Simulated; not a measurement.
Read the following structure.

```xyz
8
Lattice="5.7710 0.0000 0.0000 0.0000 5.7710 0.0000 0.0000 0.0000 5.7710" Properties=species:S:1:pos:R:3 pbc="T T T"
Gd    0.0000    0.0000    0.0000
Se    2.8855    0.0000    0.0000
Gd    0.0000    2.8855    2.8855
Se    2.8855    2.8855    2.8855
Gd    2.8855    0.0000    2.8855
Se    0.0000    0.0000    2.8855
Gd    2.8855    2.8855    0.0000
Se    0.0000    2.8855    0.0000
```

Question: Describe what this structure looks like.

Answer: The material is GdSe. Its lattice is face-centred cubic, its space group Fm-3m (No. 225). The structure type is rock salt (NaCl type). Content of the cell: 4 Gd, 4 Se (Z = 4). Each Gd atom is coordinated by six Se in an octahedral arrangement at 2.89 Å. About every Se there are six Gd in an octahedral arrangement at 2.89 Å. The bonds build a three-dimensional framework.

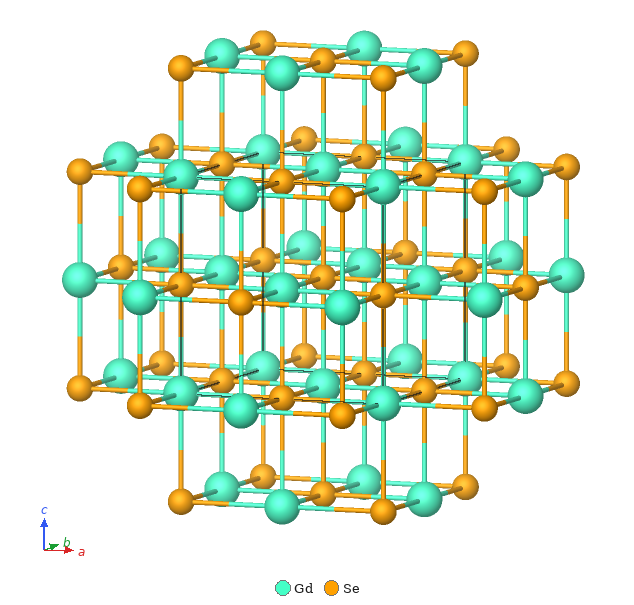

Ball-and-stick model, viewed slightly off an axis. The lines enclose the conventional unit cell; boundary atoms appear with their images. Every bond is drawn to its end, so some atoms lie outside the box. Colours: gadolinium teal, selenium orange.

The initial geometry was a structure as deposited in the Crystallography Open Database. Earlier steps of the study may have refined or changed the cell and positions. The program was used for an electronic-structure calculation on it.

Cost: the run behind this (2 atoms in its input) took 14 s (wall time) on 3 threads of Arm Neoverse V1, with a peak memory of 0.5 GiB. Launch command: `dft run input.yaml --threads 3 --pin off --max-ram 6144MiB --backend cpu --events-out ev --progress --plain --runs-dir out`. The host was shared, and the program was a development build.
